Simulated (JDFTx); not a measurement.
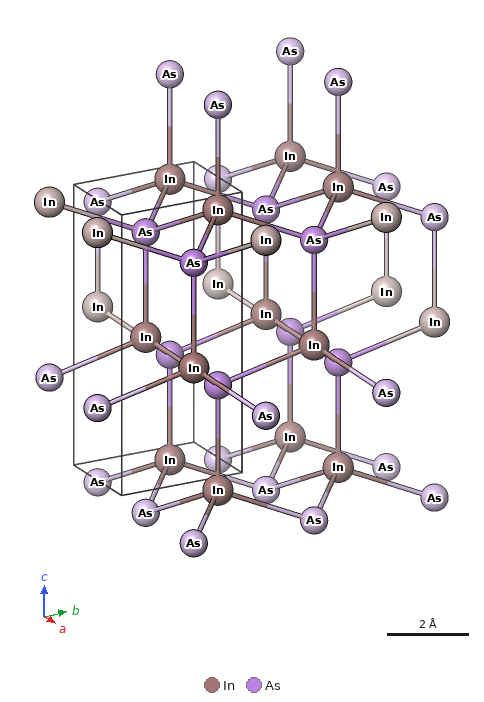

**Figure 1.** The structure as given in the input (ball-and-stick view of the cell of the calculation, repeated 2 × 2 × 1, seen slightly off an axis; neighbours outside the cell are drawn fainter). An atom can appear more than once, as a periodic image. Near neighbours in the periodic cell (some may lie outside the picture): In has 4 As at 2.64 to 2.65 Å; As has 4 In at 2.64 to 2.65 Å.

**Run report: InAs, geometry relaxation (part 1 of 2)**

InAs (4 atoms in the cell), computed with Kohn-Sham DFT of a periodic cell, LDA, PseudoDojo-SR-LDA-0.4.1-standard, no spin polarisation (JDFTx 1.7.0 (patched build)).

The structure derives from a Materials Project entry.

## What the program printed
```
*************** JDFTx 1.7.0 (patched build) ***************

Input parsed successfully to the following command list (including defaults):
[... the input with its defaults ...]

---------- Setting up symmetries ----------

Found 24 point-group symmetries of the bravais lattice
Found 12 space-group symmetries with basis
Applied RMS atom displacement 4.70388e-10 bohrs to make symmetries exact.

---------- Initializing the Grid ----------
R =
[      8.14736     -4.07368            0  ]
[            0      7.05582            0  ]
[            0            0      13.3959  ]
unit cell volume = 770.08
G =
[   0.771192   0.445248         -0  ]
[          0   0.890496          0  ]
[          0         -0   0.469039  ]
Minimum fftbox size, Smin = [  68  68  108  ]
Chosen fftbox size, S = [  70  70  108  ]

---------- Initializing tighter grid for wavefunction operations ----------
R =
[      8.14736     -4.07368            0  ]
[            0      7.05582            0  ]
[            0            0      13.3959  ]
unit cell volume = 770.08
G =
[   0.771192   0.445248         -0  ]
[          0   0.890496          0  ]
[          0         -0   0.469039  ]
Minimum fftbox size, Smin = [  48  48  80  ]
Chosen fftbox size, S = [  48  48  80  ]

---------- Exchange Correlation functional ----------
Initalized Slater LDA exchange.
Initalized Perdew-Wang LDA correlation.

---------- Setting up pseudopotentials ----------
Width of ionic core gaussian charges (only for fluid interactions / plotting) set to 0

Reading pseudopotential file 'pseudo/In.upf':
  'In' pseudopotential, 'SLA  PW   NOGX NOGC' functional
  Generated using ONCVPSP code by D. R. Hamann
  13 valence electrons, 3 orbitals, 6 projectors, 1001 radial grid points, with lMax = 2
    4D    l: 2   occupation: 10.0   eigenvalue: -0.687856
    5S    l: 0   occupation:  2.0   eigenvalue: -0.311709
    5P    l: 1   occupation:  1.0   eigenvalue: -0.099150
  Core radius for overlap checks: 2.17 bohrs.

Reading pseudopotential file 'pseudo/As.upf':
  'As' pseudopotential, 'SLA  PW   NOGX NOGC' functional
  Generated using ONCVPSP code by D. R. Hamann
  15 valence electrons, 3 orbitals, 6 projectors, 1001 radial grid points, with lMax = 2
    3D    l: 2   occupation: 10.0   eigenvalue: -1.502949
    4S    l: 0   occupation:  2.0   eigenvalue: -0.540203
    4P    l: 1   occupation:  3.0   eigenvalue: -0.196304
  Core radius for overlap checks: 1.74 bohrs.

Initialized 2 species with 4 total atoms.

Folded 1 k-points by 4x4x2 to 32 k-points.

---------- Setting up k-points, bands, fillings ----------
Reduced to 8 k-points under symmetry.
Computing the number of bands and number of electrons
Calculating initial fillings.
nElectrons:  56.000000   nBands: 37   nStates: 8

----- Setting up reduced wavefunction bases (one per k-point) -----
average nbasis = 9309.344 , ideal nbasis = 9305.070

---------- Setting up ewald sum ----------
Optimum gaussian width for ewald sums = 2.902320 bohr.
Real space sum over 1089 unit cells with max indices [  5  5  4  ]
Reciprocal space sum over 2873 terms with max indices [  6  6  8  ]

---------- Allocating electronic variables ----------
Initializing wave functions:  linear combination of atomic orbitals
Note: number of bands (37) exceeds available atomic orbitals (36)
In pseudo-atom occupations:   s ( 2 )  p ( 1 )  d ( 10 )
As pseudo-atom occupations:   s ( 2 )  p ( 3 )  d ( 10 )
	FillingsUpdate:  mu: +0.293567862  nElectrons: 56.000000
LCAOMinimize: Iter:   0  F: -305.7964117057422300  |grad|_K:  2.713e-03  alpha:  1.000e+00
	FillingsUpdate:  mu: +0.273831928  nElectrons: 56.000000
LCAOMinimize: Iter:   1  F: -305.8152585096953544  |grad|_K:  5.477e-05  alpha:  4.810e-01  linmin: -6.301e-02  cgtest:  2.929e-01
LCAOMinimize: Encountered beta<0, resetting CG.
	FillingsUpdate:  mu: +0.273844135  nElectrons: 56.000000
LCAOMinimize: Iter:   2  F: -305.8152726170201277  |grad|_K:  8.773e-06  alpha:  8.577e-01  linmin: -1.145e-03  cgtest:  1.529e-02
	FillingsUpdate:  mu: +0.273911872  nElectrons: 56.000000
LCAOMinimize: Iter:   3  F: -305.8152728545493346  |grad|_K:  1.703e-06  alpha:  5.625e-01  linmin:  1.011e-06  cgtest: -1.158e-02
	FillingsUpdate:  mu: +0.273904941  nElectrons: 56.000000
LCAOMinimize: Iter:   4  F: -305.8152728655903729  |grad|_K:  1.783e-07  alpha:  6.957e-01  linmin:  1.844e-04  cgtest: -1.555e-03
LCAOMinimize: Converged (|Delta F|<1.000000e-06 for 2 iters).

--------- Lattice Minimization ---------

-------- Electronic minimization -----------
Will mix electronic density at each iteration.
	FillingsUpdate:  mu: +0.273904941  nElectrons: 56.000000
	FillingsUpdate:  mu: +0.268339658  nElectrons: 56.000000
SCF: Cycle:  0   F: -305.880099935061139   dF: -6.483e-02   |Residual|: 5.770e-02   |deigs|: 5.992e-02
	FillingsUpdate:  mu: +0.269463685  nElectrons: 56.000000
SCF: Cycle:  1   F: -305.881532078624275   dF: -1.432e-03   |Residual|: 3.232e-02   |deigs|: 5.789e-03
	FillingsUpdate:  mu: +0.272161470  nElectrons: 56.000000
SCF: Cycle:  2   F: -305.881867148882293   dF: -3.351e-04   |Residual|: 6.041e-03   |deigs|: 2.907e-03
	FillingsUpdate:  mu: +0.272713585  nElectrons: 56.000000
SCF: Cycle:  3   F: -305.881890589691409   dF: -2.344e-05   |Residual|: 2.540e-03   |deigs|: 1.381e-03
	FillingsUpdate:  mu: +0.273116846  nElectrons: 56.000000
SCF: Cycle:  4   F: -305.881895921690784   dF: -5.332e-06   |Residual|: 9.464e-04   |deigs|: 5.112e-04
	FillingsUpdate:  mu: +0.273100096  nElectrons: 56.000000
SCF: Cycle:  5   F: -305.881896945787844   dF: -1.024e-06   |Residual|: 3.156e-04   |deigs|: 9.121e-05
	FillingsUpdate:  mu: +0.273166847  nElectrons: 56.000000
SCF: Cycle:  6   F: -305.881897593762119   dF: -6.480e-07   |Residual|: 1.187e-04   |deigs|: 7.746e-05
	FillingsUpdate:  mu: +0.273170528  nElectrons: 56.000000
SCF: Cycle:  7   F: -305.881897900042702   dF: -3.063e-07   |Residual|: 3.582e-05   |deigs|: 2.781e-05
	FillingsUpdate:  mu: +0.273171552  nElectrons: 56.000000
SCF: Cycle:  8   F: -305.881898225121233   dF: -3.251e-07   |Residual|: 2.348e-05   |deigs|: 4.528e-05
	FillingsUpdate:  mu: +0.273171098  nElectrons: 56.000000
SCF: Cycle:  9   F: -305.881898314693728   dF: -8.957e-08   |Residual|: 1.583e-05   |deigs|: 1.256e-05
	FillingsUpdate:  mu: +0.273171055  nElectrons: 56.000000
SCF: Cycle: 10   F: -305.881898389150024   dF: -7.446e-08   |Residual|: 7.331e-06   |deigs|: 1.011e-05
	FillingsUpdate:  mu: +0.273170783  nElectrons: 56.000000
SCF: Cycle: 11   F: -305.881898410756662   dF: -2.161e-08   |Residual|: 3.073e-06   |deigs|: 4.354e-06
	FillingsUpdate:  mu: +0.273170964  nElectrons: 56.000000
SCF: Cycle: 12   F: -305.881898426989608   dF: -1.623e-08   |Residual|: 2.909e-06   |deigs|: 5.481e-06
	FillingsUpdate:  mu: +0.273170930  nElectrons: 56.000000
SCF: Cycle: 13   F: -305.881898432537866   dF: -5.548e-09   |Residual|: 1.854e-06   |deigs|: 2.996e-06
	FillingsUpdate:  mu: +0.273170862  nElectrons: 56.000000
SCF: Cycle: 14   F: -305.881898436503491   dF: -3.966e-09   |Residual|: 1.143e-06   |deigs|: 4.635e-06
	FillingsUpdate:  mu: +0.273170861  nElectrons: 56.000000
SCF: Cycle: 15   F: -305.881898437680320   dF: -1.177e-09   |Residual|: 7.236e-07   |deigs|: 2.125e-06
	FillingsUpdate:  mu: +0.273170806  nElectrons: 56.000000
SCF: Cycle: 16   F: -305.881898438729309   dF: -1.049e-09   |Residual|: 3.674e-07   |deigs|: 3.012e-06
	FillingsUpdate:  mu: +0.273170810  nElectrons: 56.000000
SCF: Cycle: 17   F: -305.881898438990049   dF: -2.607e-10   |Residual|: 4.668e-07   |deigs|: 1.132e-06
	FillingsUpdate:  mu: +0.273170792  nElectrons: 56.000000
SCF: Cycle: 18   F: -305.881898439259658   dF: -2.696e-10   |Residual|: 2.895e-07   |deigs|: 2.090e-06
SCF: Converged (|Delta E|<1.000000e-09 for 2 iters).

Setting wave functions to eigenvectors of Hamiltonian
# Lattice vectors:
R =
[      8.14736     -4.07368            0  ]
[            0      7.05582            0  ]
[            0            0      13.3959  ]
unit cell volume = 770.08

# Strain tensor in Cartesian coordinates:
[            0            0            0  ]
[            0            0            0  ]
[            0            0            0  ]

# Stress tensor in Cartesian coordinates [Eh/a0^3]:
[  6.33432e-05            0            0  ]
[            0  6.33432e-05            0  ]
[            0            0  8.90282e-05  ]

# Ionic positions in lattice coordinates:
ion In   0.333333333333333   0.666666666666667   0.000588140000000 1
ion In   0.666666666666667   0.333333333333333   0.500588140000000 1
ion As   0.333333333333333   0.666666666666667   0.374911860000000 1
ion As   0.666666666666667   0.333333333333333   0.874911860000000 1

# Forces in Cartesian coordinates:
force In  -0.000000000000000  -0.000000000000000   0.001004777993056 1
force In  -0.000000000000000  -0.000000000000000   0.001004777993056 1
force As  -0.000000000000000  -0.000000000000000  -0.001004103115166 1
force As   0.000000000000000   0.000000000000000  -0.001004103115166 1

# Energy components:
   Eewald =     -183.2526081591339562
       EH =      106.1285343495391089
     Eloc =     -285.3594126913773721
      Enl =     -131.2406078942538556
      Exc =      -86.1901645445149853
 Exc_core =       38.5880838553115311
       KE =      235.4444701639046400
-------------------------------------
     Etot =     -305.8817049205249532
       TS =        0.0001935187347153
-------------------------------------
        F =     -305.8818984392596576

LatticeMinimize: Iter:   0  F: -305.881898439259658  |grad|_K:  1.080e-02

#--- Lowdin population analysis ---
# oxidation-state In +0.221 +0.221
# oxidation-state As -0.191 -0.191

-------- Electronic minimization -----------
Will mix electronic density at each iteration.
	FillingsUpdate:  mu: +0.273170792  nElectrons: 56.000000
	FillingsUpdate:  mu: +0.274181568  nElectrons: 56.000000
SCF: Cycle:  0   F: -305.882011545279283   dF: -9.807e-06   |Residual|: 3.738e-04   |deigs|: 4.234e-06
	FillingsUpdate:  mu: +0.274168149  nElectrons: 56.000000
SCF: Cycle:  1   F: -305.882011785170732   dF: -2.399e-07   |Residual|: 1.756e-04   |deigs|: 5.988e-05
	FillingsUpdate:  mu: +0.274154838  nElectrons: 56.000000
SCF: Cycle:  2   F: -305.882011844989790   dF: -5.982e-08   |Residual|: 7.381e-05   |deigs|: 4.688e-05
	FillingsUpdate:  mu: +0.274152645  nElectrons: 56.000000
SCF: Cycle:  3   F: -305.882011850167146   dF: -5.177e-09   |Residual|: 4.069e-05   |deigs|: 5.430e-06
	FillingsUpdate:  mu: +0.274148521  nElectrons: 56.000000
SCF: Cycle:  4   F: -305.882011851936625   dF: -1.769e-09   |Residual|: 1.235e-05   |deigs|: 4.860e-06
	FillingsUpdate:  mu: +0.274148527  nElectrons: 56.000000
SCF: Cycle:  5   F: -305.882011852458390   dF: -5.218e-10   |Residual|: 4.853e-06   |deigs|: 1.329e-06
	FillingsUpdate:  mu: +0.274148197  nElectrons: 56.000000
SCF: Cycle:  6   F: -305.882011852654045   dF: -1.957e-10   |Residual|: 2.543e-06   |deigs|: 7.016e-07
SCF: Converged (|Delta E|<1.000000e-09 for 2 iters).

Setting wave functions to eigenvectors of Hamiltonian
LatticeMinimize: 	Wolfe criterion not satisfied: alpha: 1  (E-E0)/|gdotd0|: -0.972467  gdotd/gdotd0: 0.944037 (taking cubic step)

-------- Electronic minimization -----------
Will mix electronic density at each iteration.
	FillingsUpdate:  mu: +0.274148197  nElectrons: 56.000000
	FillingsUpdate:  mu: +0.276179422  nElectrons: 56.000000
SCF: Cycle:  0   F: -305.882217990376660   dF: -3.951e-05   |Residual|: 7.504e-04   |deigs|: 1.435e-05
	FillingsUpdate:  mu: +0.276152725  nElectrons: 56.000000
SCF: Cycle:  1   F: -305.882218860602336   dF: -8.702e-07   |Residual|: 3.548e-04   |deigs|: 1.195e-04
	FillingsUpdate:  mu: +0.276125494  nElectrons: 56.000000
SCF: Cycle:  2   F: -305.882219101814997   dF: -2.412e-07   |Residual|: 1.487e-04   |deigs|: 9.474e-05
	FillingsUpdate:  mu: +0.276121029  nElectrons: 56.000000
SCF: Cycle:  3   F: -305.882219122757249   dF: -2.094e-08   |Residual|: 8.226e-05   |deigs|: 1.096e-05
	FillingsUpdate:  mu: +0.276112776  nElectrons: 56.000000
SCF: Cycle:  4   F: -305.882219129848806   dF: -7.092e-09   |Residual|: 2.753e-05   |deigs|: 9.623e-06
	FillingsUpdate:  mu: +0.276112694  nElectrons: 56.000000
SCF: Cycle:  5   F: -305.882219132204739   dF: -2.356e-09   |Residual|: 9.951e-06   |deigs|: 3.416e-06
	FillingsUpdate:  mu: +0.276112076  nElectrons: 56.000000
SCF: Cycle:  6   F: -305.882219133073590   dF: -8.689e-10   |Residual|: 5.703e-06   |deigs|: 1.238e-06
	FillingsUpdate:  mu: +0.276111927  nElectrons: 56.000000
SCF: Cycle:  7   F: -305.882219133475871   dF: -4.023e-10   |Residual|: 3.485e-06   |deigs|: 4.953e-07
SCF: Converged (|Delta E|<1.000000e-09 for 2 iters).

Setting wave functions to eigenvectors of Hamiltonian
# Lattice vectors:
R =
[      8.13318     -4.06659            0  ]
[            0      7.04354            0  ]
[            0            0      13.3631  ]
unit cell volume = 765.523

# Strain tensor in Cartesian coordinates:
[  -0.00174113            0            0  ]
[            0  -0.00174113            0  ]
[            0            0  -0.00244676  ]

# Stress tensor in Cartesian coordinates [Eh/a0^3]:
[  5.47816e-05            0            0  ]
[            0  5.47816e-05            0  ]
[            0            0  7.40174e-05  ]

# Ionic positions in lattice coordinates:
ion In   0.333333333333333   0.666666666666667   0.000813206667277 1
ion In   0.666666666666667   0.333333333333333   0.500813206667277 1
ion As   0.333333333333333   0.666666666666667   0.374686793332723 1
ion As   0.666666666666667   0.333333333333333   0.874686793332723 1

# Forces in Cartesian coordinates:
force In   0.000000000000000   0.000000000000000   0.000501080870139 1
force In   0.000000000000000   0.000000000000000   0.000501080870139 1
force As  -0.000000000000000  -0.000000000000000  -0.000515980117422 1
force As   0.000000000000000  -0.000000000000000  -0.000515980117422 1

# Energy components:
   Eewald =     -183.6166920669354568
       EH =      105.9046925522839047
     Eloc =     -284.7776662044206546
      Enl =     -131.2328317948932010
      Exc =      -86.1963983496009405
 Exc_core =       38.5880838662246077
       KE =      235.4487828139905332
-------------------------------------
     Etot =     -305.8820291833512783
       TS =        0.0001899501246162
-------------------------------------
        F =     -305.8822191334758713

LatticeMinimize: Iter:   1  F: -305.882219133475871  |grad|_K:  9.006e-03  alpha:  3.000e+00  linmin: -5.099e-01

#--- Lowdin population analysis ---
# oxidation-state In +0.222 +0.222
# oxidation-state As -0.192 -0.192

-------- Electronic minimization -----------
Will mix electronic density at each iteration.
	FillingsUpdate:  mu: +0.276111927  nElectrons: 56.000000
	FillingsUpdate:  mu: +0.288860402  nElectrons: 56.000000
SCF: Cycle:  0   F: -305.882905015690028   dF: -1.481e-03   |Residual|: 4.495e-03   |deigs|: 5.371e-04
	FillingsUpdate:  mu: +0.288711163  nElectrons: 56.000000
SCF: Cycle:  1   F: -305.882929855592863   dF: -2.484e-05   |Residual|: 1.912e-03   |deigs|: 7.765e-04
	FillingsUpdate:  mu: +0.288557004  nElectrons: 56.000000
SCF: Cycle:  2   F: -305.882936545662631   dF: -6.690e-06   |Residual|: 8.152e-04   |deigs|: 5.395e-04
	FillingsUpdate:  mu: +0.288514775  nElectrons: 56.000000
SCF: Cycle:  3   F: -305.882937096030219   dF: -5.504e-07   |Residual|: 3.447e-04   |deigs|: 6.881e-05
	FillingsUpdate:  mu: +0.288470541  nElectrons: 56.000000
SCF: Cycle:  4   F: -305.882937263359793   dF: -1.673e-07   |Residual|: 1.223e-04   |deigs|: 6.157e-05
	FillingsUpdate:  mu: +0.288471534  nElectrons: 56.000000
SCF: Cycle:  5   F: -305.882937308857038   dF: -4.550e-08   |Residual|: 5.271e-05   |deigs|: 1.765e-05
	FillingsUpdate:  mu: +0.288468143  nElectrons: 56.000000
SCF: Cycle:  6   F: -305.882937325129262   dF: -1.627e-08   |Residual|: 3.051e-05   |deigs|: 5.159e-06
	FillingsUpdate:  mu: +0.288467098  nElectrons: 56.000000
SCF: Cycle:  7   F: -305.882937333606549   dF: -8.477e-09   |Residual|: 1.224e-05   |deigs|: 3.805e-06
	FillingsUpdate:  mu: +0.288466508  nElectrons: 56.000000
SCF: Cycle:  8   F: -305.882937337157102   dF: -3.551e-09   |Residual|: 5.342e-06   |deigs|: 1.394e-06
	FillingsUpdate:  mu: +0.288466744  nElectrons: 56.000000
SCF: Cycle:  9   F: -305.882937340152182   dF: -2.995e-09   |Residual|: 2.043e-06   |deigs|: 1.374e-06
	FillingsUpdate:  mu: +0.288466692  nElectrons: 56.000000
SCF: Cycle: 10   F: -305.882937341023307   dF: -8.711e-10   |Residual|: 1.743e-06   |deigs|: 4.766e-07
	FillingsUpdate:  mu: +0.288466688  nElectrons: 56.000000
SCF: Cycle: 11   F: -305.882937341801153   dF: -7.778e-10   |Residual|: 1.222e-06   |deigs|: 1.891e-07
SCF: Converged (|Delta E|<1.000000e-09 for 2 iters).

Setting wave functions to eigenvectors of Hamiltonian
# Lattice vectors:
R =
[      8.07313     -4.03657            0  ]
[            0      6.99154            0  ]
[            0            0       13.231  ]
unit cell volume = 746.804

# Strain tensor in Cartesian coordinates:
[  -0.00911131            0            0  ]
[            0  -0.00911131            0  ]
[            0            0   -0.0123084  ]

# Stress tensor in Cartesian coordinates [Eh/a0^3]:
[  1.41154e-05            0            0  ]
[            0  1.41154e-05            0  ]
[            0            0  1.27025e-05  ]

# Ionic positions in lattice coordinates:
ion In   0.333333333333333   0.666666666666667   0.001288265935378 1
ion In   0.666666666666667   0.333333333333333   0.501288265935378 1
ion As   0.333333333333333   0.666666666666667   0.374211734064622 1
ion As   0.666666666666667   0.333333333333333   0.874211734064622 1

# Forces in Cartesian coordinates:
force In   0.000000000000000   0.000000000000000  -0.000830662515284 1
force In  -0.000000000000000  -0.000000000000000  -0.000830662515284 1
force As   0.000000000000000   0.000000000000000   0.000831165970391 1
force As  -0.000000000000000  -0.000000000000000   0.000831165970391 1

# Energy components:
   Eewald =     -185.1365422244003867
       EH =      104.9762546061145372
     Eloc =     -282.3557856794370196
      Enl =     -131.1987169792151349
      Exc =      -86.2229021720791309
 Exc_core =       38.5880838525472925
       KE =      235.4668546550154815
-------------------------------------
     Etot =     -305.8827539414544390
       TS =        0.0001834003467226
-------------------------------------
        F =     -305.8829373418011528

LatticeMinimize: Iter:   2  F: -305.882937341801153  |grad|_K:  2.545e-03  alpha:  1.000e+00  linmin: -6.707e-01

#--- Lowdin population analysis ---
# oxidation-state In +0.224 +0.224
# oxidation-state As -0.194 -0.194
```

Launch command: `jdftx -c 1 -i InAs.in -o InAs.out`.
